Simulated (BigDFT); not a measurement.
System: MgTe.

Input file:

```
dft:
  hgrids: 0.55
  rmult: [10.0, 8.0]
  ixc: -116133
  gnrm_cv: 3.e-05
  ncong: 2
  idsx: 6
  itermax: 80
  nrepmax: 2
  norbv: 5
  nvirt: 2
  itermax_virt: 30
  gnrm_cv_virt: 0.001
  output_denspot: 22
kpt:
  method: mpgrid
  ngkpt: [4, 4, 3]
ig_occupation:
  Mg: {3p: 0.0, 3s: 2.0}
  Te: {5p: 4.0, 5s: 2.0}
posinp:
  units: atomic
  cell: [8.637440306, 8.637440306, 12.21518522]
  positions:
  - {Te: [0.0, 4.318720153, 3.053796306]}
  - {Te: [4.318720153, 0.0, 9.161388918]}
  - {Mg: [4.318720153, 4.318720153, 6.107592612]}
  - {Mg: [0.0, 0.0, 0.0]}
```

Command:

```sh
OMP_NUM_THREADS=1 bigdft
```

Below, planes, directions and counts refer to the conventional cell (a = 6.46 Å, b = 6.46 Å, c = 6.46 Å, α = 90.00°, β = 90.00°, γ = 90.00°).

Space group F-43m; a cell that goes back to a database of computed crystals (as listed there, or changed since), not necessarily the ambient phase.

Theory: BigDFT, Kohn-Sham DFT of a periodic cell, PBEsol, GTH-PBE.

Question: What will maps of the valence pseudo-density show?

Answer: Mg–Te (2.80 Å): the density is about 0.3 e/Å³ at the midpoint.

Question: Does the calculation make it a metal, or give it a gap?

Answer: It is gapped, with a Kohn–Sham gap of 2.2 eV on the k-point mesh, an upper bound to the gap of this method.

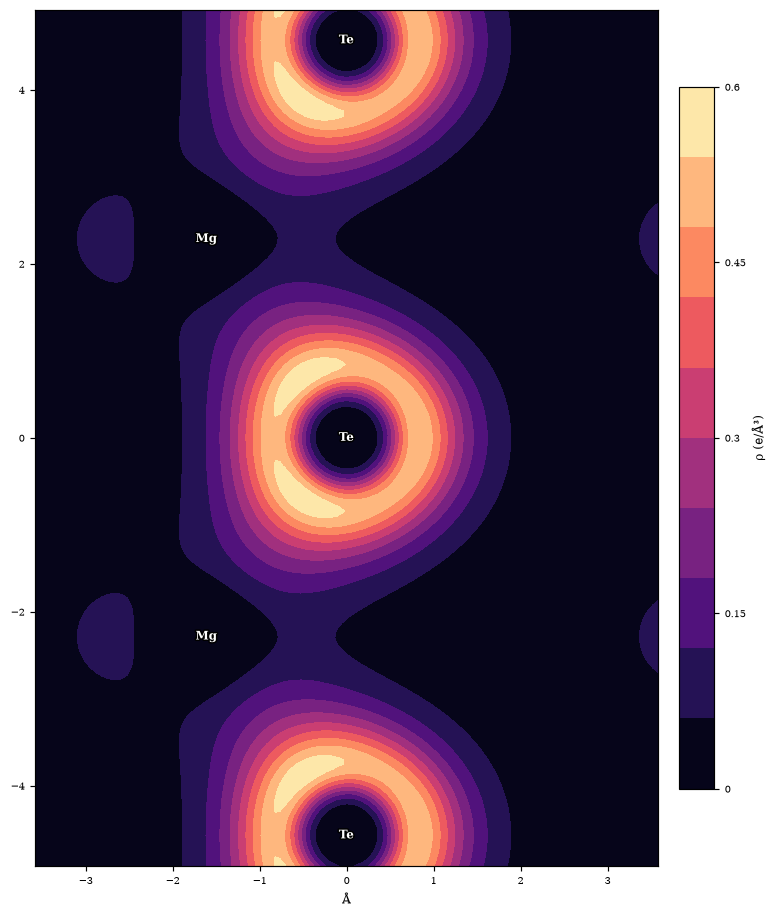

Computed valence pseudo-density on the (101) plane of the conventional cell. 

The density is the valence pseudo-density of a pseudopotential calculation; it isn't the true density close to the nuclei.

The PBEsol single point behind this took 2.8 min of wall time on one thread of Intel Xeon 6975P-C (Granite Rapids). The host was shared with other jobs.
